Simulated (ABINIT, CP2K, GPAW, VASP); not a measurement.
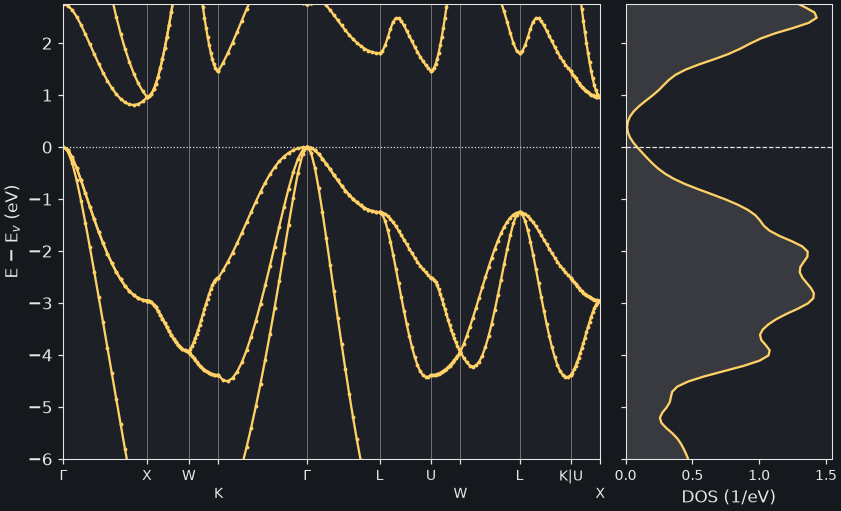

Band structure and density of states. Energies are counted from the top of the valence band. The DOS curve is built from the levels of the k mesh with Gaussians 0.55 eV wide, which also blur the band edges; ripples of that width can come from the mesh.

Which system does the plot belong to?
A. diamond-type Si, space group Fd-3m (No. 227), 2 atoms in the primitive cell (cubic a = 5.469 Å); r2SCAN
B. AlGaN$_{2}$, space group P3m1 (No. 156), 4 atoms in the cell (a = 3.145 Å, c = 5.097 Å (hexagonal axes)); r2SCAN
C. bcc Ba, space group Im-3m, 1 atom in the primitive cell (cubic a = 5.013 Å); vdW-DF-cx+SOC
D. Te, space group R-3m (No. 166), 1 atom in the primitive cell (a = 4.612 Å, c = 5.073 Å (hexagonal axes)); LDA

Answer. A. The material is gapped. The gap along this path is 0.81 eV and indirect, from the valence-band top at Γ to the conduction-band bottom between Γ and X; the smallest direct gap is 2.75 eV, at Γ. Three bands meet at the valence-band top at Γ: it is triply degenerate (spin aside). The direct gaps are 3.98 eV at K, 3.92 eV at X and 3.06 eV at L. A face-centred cubic lattice: the path Γ–X–W–K–Γ–L–U–W–L–K|U–X runs through the special points of its Brillouin zone.

Computed with VASP: r2SCAN, VASP PAW PBE potentials, release 64 (Si), no spin polarisation, no spin-orbit coupling, 10×10×10 k mesh, 520 eV cutoff, Gaussian smearing of 0.02 eV.

The PAW data sets were made with another functional. LDA, GGA and most meta-GGA functionals understate gaps.

Wall time: vdW-DF-cx band structure in GPAW, 29 s on one thread. The hosts were shared with other jobs, which can slow a run.
